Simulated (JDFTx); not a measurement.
# BaO (Fm-3m) in JDFTx: further runs

Aim: see how the results for BaO move with the level of theory and the settings. Levels: PBEsol, r2SCAN, BLYP. Tasks: single point.

All numbers are computed with JDFTx 1.7.0 (patched build); they aren't measurements. Logs are shortened: lines on timing, memory, paths and dates and some standing lists are left out, and cuts for length are marked. The log counts tension as positive stress, the text compression.

### 1 The crystal as given

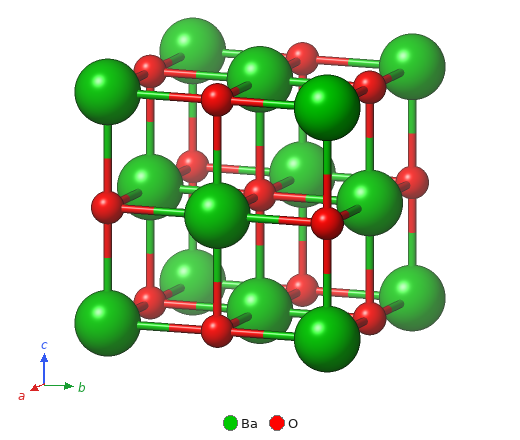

The structure, seen slightly off an axis (barium green, oxygen red).

### 2 Single point, PBEsol

BaO.in reads:

```
include BaO.lattice
coords-type Lattice
include BaO.ionpos

ion-species pseudo/Ba.upf
ion-species pseudo/O.upf
elec-cutoff 42 336
elec-ex-corr gga-PBEsol
kpoint-folding 8 8 8
elec-smearing Fermi 0.0018374661
elec-n-bands 14
electronic-SCF nIterations 100 energyDiffThreshold 1e-09
electronic-minimize nIterations 30 energyDiffThreshold 1e-7
converge-empty-states yes
forces-output-coords Cartesian

dump-name run.$VAR
dump End Ecomponents EigStats BandEigs Kpoints Forces Stress ElecDensity
```

BaO.lattice reads:

```
lattice \
    0.0000000000     5.1967468427     5.1967468427 \
    5.1967468427     0.0000000000     5.1967468427 \
    5.1967468427     5.1967468427     0.0000000000
```

BaO.ionpos reads:

```
ion Ba     0.0000000000     0.0000000000     0.0000000000 1
ion O      0.5000000000     0.5000000000     0.5000000000 1
```

Potentials or basis: PseudoDojo-SR-PBEsol-0.4.1-standard.

Started as:

```console
$ jdftx -c 1 -i BaO.in -o BaO.out
```

The log of the run:

```text
*************** JDFTx 1.7.0 (patched build) ***************

Input parsed successfully to the following command list (including defaults):
[... the input with its defaults ...]

---------- Setting up symmetries ----------

Found 48 point-group symmetries of the bravais lattice
Found 48 space-group symmetries with basis
Applied RMS atom displacement 0 bohrs to make symmetries exact.

---------- Initializing the Grid ----------
R =
[            0      5.19675      5.19675  ]
[      5.19675            0      5.19675  ]
[      5.19675      5.19675            0  ]
unit cell volume = 280.689
G =
[  -0.604531   0.604531   0.604531  ]
[   0.604531  -0.604531   0.604531  ]
[   0.604531   0.604531  -0.604531  ]
Minimum fftbox size, Smin = [  64  64  64  ]
Chosen fftbox size, S = [  64  64  64  ]

---------- Initializing tighter grid for wavefunction operations ----------
R =
[            0      5.19675      5.19675  ]
[      5.19675            0      5.19675  ]
[      5.19675      5.19675            0  ]
unit cell volume = 280.689
G =
[  -0.604531   0.604531   0.604531  ]
[   0.604531  -0.604531   0.604531  ]
[   0.604531   0.604531  -0.604531  ]
Minimum fftbox size, Smin = [  44  44  44  ]
Chosen fftbox size, S = [  48  48  48  ]

---------- Exchange Correlation functional ----------
Initalized PBEsol GGA exchange.
Initalized PBEsol GGA correlation.

---------- Setting up pseudopotentials ----------
Width of ionic core gaussian charges (only for fluid interactions / plotting) set to 0

Reading pseudopotential file 'pseudo/Ba.upf':
  'Ba' pseudopotential, 'PBESOL' functional
  Generated using ONCVPSP code by D. R. Hamann
  10 valence electrons, 3 orbitals, 6 projectors, 1001 radial grid points, with lMax = 2
    5S    l: 0   occupation:  2.0   eigenvalue: -1.238581
    5P    l: 1   occupation:  6.0   eigenvalue: -0.688736
    6S    l: 0   occupation:  2.0   eigenvalue: -0.119319
  Core radius for overlap checks: 2.08 bohrs.

Reading pseudopotential file 'pseudo/O.upf':
  'O' pseudopotential, 'PBESOL' functional
  Generated using ONCVPSP code by D. R. Hamann
  6 valence electrons, 2 orbitals, 5 projectors, 936 radial grid points, with lMax = 2
    2S    l: 0   occupation:  2.0   eigenvalue: -0.874950
    2P    l: 1   occupation:  4.0   eigenvalue: -0.329796
  Core radius for overlap checks: 1.39 bohrs.

Initialized 2 species with 2 total atoms.

Folded 1 k-points by 8x8x8 to 512 k-points.

---------- Setting up k-points, bands, fillings ----------
Reduced to 29 k-points under symmetry.
Computing the number of bands and number of electrons
Calculating initial fillings.
nElectrons:  16.000000   nBands: 14   nStates: 29

----- Setting up reduced wavefunction bases (one per k-point) -----
average nbasis = 3649.518 , ideal nbasis = 3649.158

---------- Setting up ewald sum ----------
Optimum gaussian width for ewald sums = 2.360272 bohr.
Real space sum over 1331 unit cells with max indices [  5  5  5  ]
Reciprocal space sum over 2197 terms with max indices [  6  6  6  ]

---------- Allocating electronic variables ----------
Initializing wave functions:  linear combination of atomic orbitals
Note: number of bands (14) exceeds available atomic orbitals (9)
Ba pseudo-atom occupations:   s ( 2 2 )  p ( 6 )
O pseudo-atom occupations:   s ( 2 )  p ( 4 )
	FillingsUpdate:  mu: +0.663105522  nElectrons: 16.000000
LCAOMinimize: Iter:   0  F: -41.4363319286939955  |grad|_K:  1.291e-02  alpha:  1.000e+00
	FillingsUpdate:  mu: +0.586741781  nElectrons: 16.000000
LCAOMinimize: Iter:   1  F: -41.5904463389451209  |grad|_K:  9.179e-03  alpha:  1.720e-01  linmin: -2.885e-01  cgtest:  8.429e-01
LCAOMinimize: Encountered beta<0, resetting CG.
[... 10 lines of inner loops ...]
LCAOMinimize: Iter:   5  F: -41.6894384903806099  |grad|_K:  4.838e-06  alpha:  4.922e-01  linmin:  1.350e-05  cgtest: -4.160e-04
	FillingsUpdate:  mu: +0.439447500  nElectrons: 16.000000
LCAOMinimize: Iter:   6  F: -41.6894385260577849  |grad|_K:  2.133e-07  alpha:  5.363e-01  linmin:  6.805e-04  cgtest:  5.379e-03
LCAOMinimize: Converged (|Delta F|<1.000000e-06 for 2 iters).

-------- Electronic minimization -----------
Will mix electronic density at each iteration.
	FillingsUpdate:  mu: +0.439447500  nElectrons: 16.000000
	FillingsUpdate:  mu: +0.384378115  nElectrons: 16.000000
SCF: Cycle:  0   F: -41.641518246571152   dF: +4.792e-02   |Residual|: 3.164e-01   |deigs|: 2.158e-01
	FillingsUpdate:  mu: +0.337267331  nElectrons: 16.000000
SCF: Cycle:  1   F: -41.761798000684223   dF: -1.203e-01   |Residual|: 2.014e-01   |deigs|: 5.759e-02
	FillingsUpdate:  mu: +0.352965664  nElectrons: 16.000000
SCF: Cycle:  2   F: -41.815037797437078   dF: -5.324e-02   |Residual|: 3.022e-02   |deigs|: 2.191e-02
	FillingsUpdate:  mu: +0.357097146  nElectrons: 16.000000
SCF: Cycle:  3   F: -41.816180417614682   dF: -1.143e-03   |Residual|: 1.058e-02   |deigs|: 4.467e-03
	FillingsUpdate:  mu: +0.356481781  nElectrons: 16.000000
SCF: Cycle:  4   F: -41.816199854823545   dF: -1.944e-05   |Residual|: 7.623e-03   |deigs|: 2.521e-03
	FillingsUpdate:  mu: +0.357338803  nElectrons: 16.000000
SCF: Cycle:  5   F: -41.816289342657186   dF: -8.949e-05   |Residual|: 1.374e-03   |deigs|: 8.760e-04
	FillingsUpdate:  mu: +0.357543340  nElectrons: 16.000000
SCF: Cycle:  6   F: -41.816292643699391   dF: -3.301e-06   |Residual|: 1.738e-04   |deigs|: 1.816e-04
	FillingsUpdate:  mu: +0.357600896  nElectrons: 16.000000
SCF: Cycle:  7   F: -41.816292766443055   dF: -1.227e-07   |Residual|: 2.511e-04   |deigs|: 5.974e-05
	FillingsUpdate:  mu: +0.357574245  nElectrons: 16.000000
SCF: Cycle:  8   F: -41.816292838142495   dF: -7.170e-08   |Residual|: 8.228e-05   |deigs|: 3.865e-05
	FillingsUpdate:  mu: +0.357572232  nElectrons: 16.000000
SCF: Cycle:  9   F: -41.816292845580989   dF: -7.438e-09   |Residual|: 1.854e-05   |deigs|: 2.625e-05
	FillingsUpdate:  mu: +0.357571881  nElectrons: 16.000000
SCF: Cycle: 10   F: -41.816292846515992   dF: -9.350e-10   |Residual|: 8.481e-06   |deigs|: 2.783e-05
	FillingsUpdate:  mu: +0.357571489  nElectrons: 16.000000
SCF: Cycle: 11   F: -41.816292846671480   dF: -1.555e-10   |Residual|: 1.431e-05   |deigs|: 3.011e-04
SCF: Converged (|Delta E|<1.000000e-09 for 2 iters).

Setting wave functions to eigenvectors of Hamiltonian
Converging empty states (this may take a while): |deigs|: 3.301e-04

# Stress tensor in Cartesian coordinates [Eh/a0^3]:
[  -1.1897e-05            0            0  ]
[            0  -1.1897e-05            0  ]
[            0            0  -1.1897e-05  ]

# Ionic positions in lattice coordinates:
ion Ba   0.000000000000000   0.000000000000000   0.000000000000000 1
ion O   0.500000000000000   0.500000000000000   0.500000000000000 1

# Forces in Cartesian coordinates:
force Ba   0.000000000000000   0.000000000000000  -0.000000000000000 1
force O   0.000000000000000   0.000000000000000  -0.000000000000000 1

# Energy components:
   Eewald =      -36.2875665821959856
       EH =        7.0811400868746341
     Eloc =      -23.1408808408882827
      Enl =        0.9640578034629826
      Exc =      -10.8197733380537340
 Exc_core =        2.8679613582783432
       KE =       17.5187686658649362
-------------------------------------
     Etot =      -41.8162928466571060
       TS =        0.0000000000143739
-------------------------------------
        F =      -41.8162928466714803

IonicMinimize: Iter:   0  F: -41.816292846671480  |grad|_K:  1.143e-40
IonicMinimize: Converged (|grad|_K<1.000000e-04).

#--- Lowdin population analysis ---
# oxidation-state Ba +1.688
# oxidation-state O -1.324

Dumping 'run.eigStats' ...
	eMin: -0.626439 at state 0 ( [ +0.000000 +0.000000 +0.000000 ] spin 0 )
	HOMO: +0.323204 at state 20 ( [ +0.000000 +0.500000 +0.500000 ] spin 0 )
	mu  : +0.357567
	LUMO: +0.390500 at state 20 ( [ +0.000000 +0.500000 +0.500000 ] spin 0 )
	eMax: +0.757785 at state 25 ( [ +0.125000 +0.375000 -0.375000 ] spin 0 )
	HOMO-LUMO gap: +0.067296
	Optical gap  : +0.067296 at state 20 ( [ +0.000000 +0.500000 +0.500000 ] spin 0 )
Done!
[note: the Lowdin charges miss the electrons that lie outside the files' atomic orbitals]
[note: mu as printed may lie anywhere between the filled and the empty levels]
```

Wall time 46 s (1 thread of Intel Xeon 6975P-C (Granite Rapids), shared host); peak memory 0.15 GiB.

What came out:

```
Free energy            : -1137.8793 eV
Pressure               : 0.3 GPa
Band gap on the k mesh : 1.83 eV, direct
```

Caveat: this release of the barium file is off; spin-orbit coupling is left out, which moves the levels of the heavy elements. A k mesh can miss the band edges.

### 3 Single point, r2SCAN

BaO.in reads:

```
lattice \
    0.0000000000     2.7500000000     2.7500000000 \
    2.7500000000     0.0000000000     2.7500000000 \
    2.7500000000     2.7500000000     0.0000000000
latt-scale 1.889726124626 1.889726124626 1.889726124626
coords-type Lattice
ion Ba     0.0000000000     0.0000000000     0.0000000000 1
ion O      0.5000000000     0.5000000000     0.5000000000 1

ion-species pseudo/Ba.upf
ion-species pseudo/O.upf
elec-cutoff 40 320
elec-ex-corr mgga-x-r2scan mgga-c-r2scan
kpoint-folding 8 8 8
elec-smearing Fermi 0.0018374661
elec-n-bands 14
electronic-SCF nIterations 100 energyDiffThreshold 1e-09
electronic-minimize nIterations 30 energyDiffThreshold 1e-7
converge-empty-states yes
forces-output-coords Cartesian

dump-name run.$VAR
dump End Ecomponents EigStats BandEigs Kpoints Forces Stress ElecDensity KEdensity
```

Potentials or basis: SG15-PBE-1.2.

Started as:

```console
$ jdftx -c 1 -i BaO.in -o BaO.out
```

Wall time 4.3 min (1 thread of Intel Xeon 6975P-C (Granite Rapids), shared host); peak memory 0.18 GiB.

The run converged. Its results:

```
Free energy            : -1138.6020 eV
Pressure               : 1.6 GPa
Band gap on the k mesh : 2.31 eV, direct
```

Levels at points of the mesh, in eV from the valence-band top:
| k point | band 4 | band 5 | band 6 | band 7 | band 8 | band 9 | band 10 | band 11 | band 12 | band 13 |
| --- | --- | --- | --- | --- | --- | --- | --- | --- | --- | --- |
| (0.00, 0.00, 0.00) | -10.62 | -10.62 | -0.52 | -0.52 | -0.52 | 4.15 | 5.19 | 5.19 | 5.19 | 7.69 |
| (0.00, 0.00, 0.50) | -10.74 | -10.74 | -2.05 | -1.59 | -1.59 | 5.38 | 7.80 | 7.80 | 8.28 | 11.27 |
| (0.00, 0.50, 0.50) | -11.25 | -11.25 | -0.26 | -0.26 | 0.00 | 2.31 | 6.66 | 9.54 | 9.74 | 10.46 |

Caveat: the empty levels aren't tightly converged; the potentials were made for another functional, which shifts forces and pressure; spin-orbit coupling is left out, which moves the levels of the heavy elements. r2SCAN opens gaps a little over a GGA but as a rule still falls short of measured ones.

### 4 Single point, BLYP

BaO.in reads:

```
include BaO.lattice
coords-type Lattice
include BaO.ionpos

ion-species pseudo/Ba.upf
ion-species pseudo/O.upf
elec-cutoff 42 336
elec-ex-corr gga-x-b88 gga-c-lyp
kpoint-folding 8 8 8
elec-smearing Fermi 0.0018374661
elec-n-bands 14
electronic-SCF nIterations 100 energyDiffThreshold 1e-09
electronic-minimize nIterations 30 energyDiffThreshold 1e-7
converge-empty-states yes
forces-output-coords Cartesian

dump-name run.$VAR
dump End Ecomponents EigStats BandEigs Kpoints Forces Stress ElecDensity
```

BaO.lattice is that of step 2.

BaO.ionpos is that of step 2.

Potentials or basis: PseudoDojo-SR-PBE-0.5-standard.

Started as:

```console
$ jdftx -c 1 -i BaO.in -o BaO.out
```

It took 2.3 min on 1 thread of Intel Xeon 6975P-C (Granite Rapids), shared host; peak memory 0.15 GiB.

Results (log left out):

- Free energy: -1135.8371 eV
- Pressure: 6.2 GPa
- Band gap on the k mesh: 2.10 eV, direct

Levels at points of the mesh, in eV from the valence-band top:
| k point | band 4 | band 5 | band 6 | band 7 | band 8 | band 9 | band 10 | band 11 | band 12 | band 13 |
| --- | --- | --- | --- | --- | --- | --- | --- | --- | --- | --- |
| (0.00, 0.00, 0.00) | -10.33 | -10.33 | -0.51 | -0.51 | -0.51 | 3.90 | 4.78 | 4.78 | 4.78 | 7.10 |
| (0.00, 0.00, 0.50) | -10.45 | -10.45 | -2.02 | -1.56 | -1.56 | 5.07 | 7.28 | 7.28 | 7.59 | 9.05 |
| (0.00, 0.50, 0.50) | -10.94 | -10.94 | -0.26 | -0.26 | 0.00 | 2.10 | 6.18 | 8.63 | 9.07 | 9.81 |

Caveat: the empty levels aren't tightly converged; the potentials were made for another functional, which shifts forces and pressure; spin-orbit coupling is left out, which moves the levels of the heavy elements. A k mesh can miss the band edges.

### 5 The runs side by side

| level | potentials or basis | cutoff (eV) | gap on the mesh (eV) | pressure (GPa) |
| --- | --- | --- | --- | --- |
| PBEsol | PseudoDojo-SR-PBEsol-0.4.1-standard | 1143 | 1.83 | 0.3 |
| r2SCAN | SG15-PBE-1.2 | 1088 | 2.31 | 1.6 |
| BLYP | PseudoDojo-SR-PBE-0.5-standard | 1143 | 2.10 | 6.2 |

Alike in all rows: task single point; no spin polarisation; cell as given; k mesh 8 × 8 × 8; smearing fermi-dirac 0.05 eV.

Caveats: spin-orbit coupling is left out, which moves the levels of the heavy elements; the empty levels aren't tightly converged (some runs); the potentials were made for another functional, which shifts forces and pressure (some runs); this release of the barium file is off (some runs).

Absolute energies hang on the potentials; compare differences alone.
